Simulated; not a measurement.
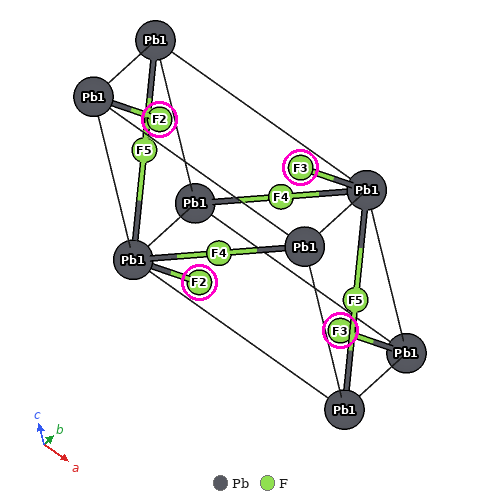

The system is PbF₄ (I4/mmm, No. 139; 5 atoms in the cell); the picture shows the reference structure. 
- The energy is mapped over a free internal coordinate and the cell.
- Coordinates scanned: (1) shift of F2 along [0 0 1] of the conventional cell, Cartesian (0 0 1), its symmetry partners moved as symmetry demands (measured in the relaxed cell); (2) c/a of the conventional cell at fixed volume.
- Nothing is relaxed (all other coordinates fixed).
- The grid has 7 × 7 points.
- Points are written as (first, second).
- All energies are given in meV/atom relative to the lowest grid point.
- The band gap closes in part of the range.
- Theory: DFT PBE+D3(BJ), scalar-relativistic, plane waves, PAW. Settings: cutoff 520 eV, k-mesh 10×10×10, gaussian smearing 0.05 eV, no spin polarisation.

Its coordinates:

```
CELL_PARAMETERS angstrom
-2.17725 2.17725 4.11843
2.17725 -2.17725 4.11843
2.17725 2.17725 -4.11843
ATOMIC_POSITIONS crystal
Pb 0.00000 0.00000 0.00000
F 0.24169 0.24169 0.00000
F 0.75831 0.75831 0.00000
F 0.50000 0.00000 0.50000
F 0.00000 0.50000 0.50000
```

Range: shift of F2 along [0 0 1] of the conventional cell, Cartesian (0 0 1), its symmetry partners moved as symmetry demands (measured in the relaxed cell) from −0.239 to 0.239 Å; c/a of the conventional cell at fixed volume from 1.740 to 2.043.

Q: What will the energy surface look like?

A: The lowest grid point is at (0.000 Å, 1.892). No other kind of well shows on this grid. The highest grid point, (−0.239 Å, 1.740), lies 746 meV/atom above the lowest.

```csv
"second ↓, first →",−0.239,−0.159,−0.080,0.000,0.080,0.159,0.239
2.043,127,36,18,47,104,176,254
1.992,171,49,9,22,69,135,210
1.942,236,77,11,6,40,99,170
1.892,322,122,26,0,20,69,135
1.841,433,187,57,6,9,46,105
1.791,573,275,106,26,8,31,81
1.740,746,388,175,62,20,26,64
```

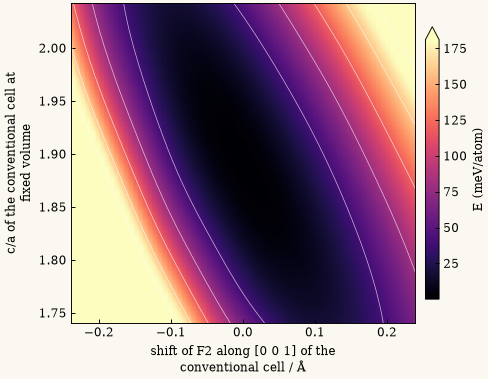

Drawn: a smooth colour map with a few white contour lines, one colour for all values above the top of the scale. Between grid points the surface is interpolated.

Each point was launched as `dft run input.yaml --threads 1 --pin off --max-ram 2048MiB --backend cpu --events-out ev --progress --plain --runs-dir out`. Time for the 49 points that were run: 14 min on 1 thread of Arm Neoverse V1 (shared host).
